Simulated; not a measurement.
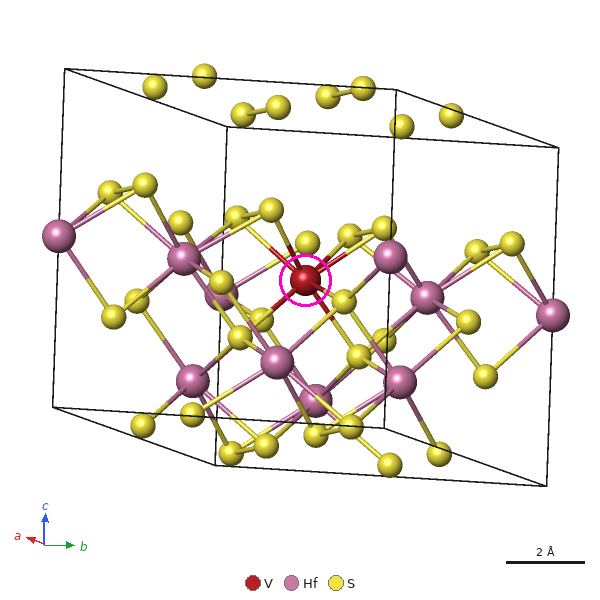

An orthographic ball-and-stick view of the structure, from a general direction. One supercell is framed, with atoms on its boundary repeated. The host is HfS$_{3}$, in a cell of 32 sites, and the cell is neutral. A ring marks the defect's site.

### How does this supercell depart from the perfect host?

Vanadium on a hafnium site (a substitutional impurity). It is bonded to eight S at about 2.4 to 2.6 Å. Some metal-metal contacts may not be counted.

Computational set-up: unnamed code, DFT PBEsol, scalar-relativistic, plane waves, PAW, plane-wave cutoff 420 eV, a 2×2×2 grid in reciprocal space, Gaussian smearing of 0.01 eV, collinear spins.

### Does the calculation give a net moment?

Yes, a net moment of 1.0 μB per cell in this solution.

The atoms were relaxed in the host's cell with the program, DFT PBEsol, scalar-relativistic, plane waves, PAW.

The PBEsol relaxation behind this (32 atoms in its input) took 2 min (wall time) on 4 threads of Arm Neoverse V2, with a peak memory of 2.9 GiB. The machine was shared, and the program was a development build.
